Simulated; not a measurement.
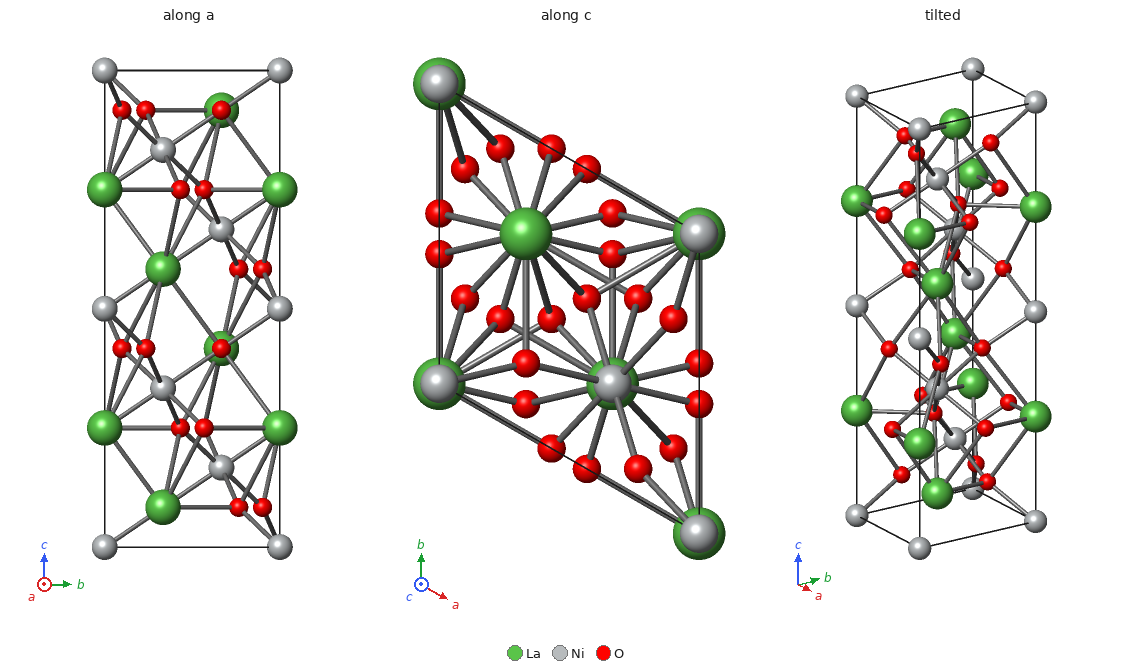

Crystal structure, ball-and-stick style, seen along the a axis, along the c axis and slightly off an axis. The frame is the conventional unit cell; atoms at its boundary are shown with their periodic copies.

Characterise what is shown.

- The solid is LaNiO$_{3}$.
- The lattice is rhombohedral (trigonal R) and the space group R-3c (No. 167).
- Content of the cell: 6 La, 6 Ni, 18 O (Z = 6).
- The coordination, counted out to bonding distance, is La 9, Ni 6 and O 5.

The structure comes from a structure as deposited in the Crystallography Open Database. Earlier steps of the study may have refined or changed the cell and positions. An electronic-structure calculation with the program was run on it.

At this level of theory the cell isn't at rest (stretched, at -4 GPa), so its distances can differ from those at equilibrium, the more so the softer the solid.

The PBE+U single point behind this (10 atoms in its input) took 25 s of wall time on 4 threads of AMD EPYC 7R43 (Zen 3), with a peak memory of 0.95 GiB. The host was shared, so the time is rough. The program was a development build.
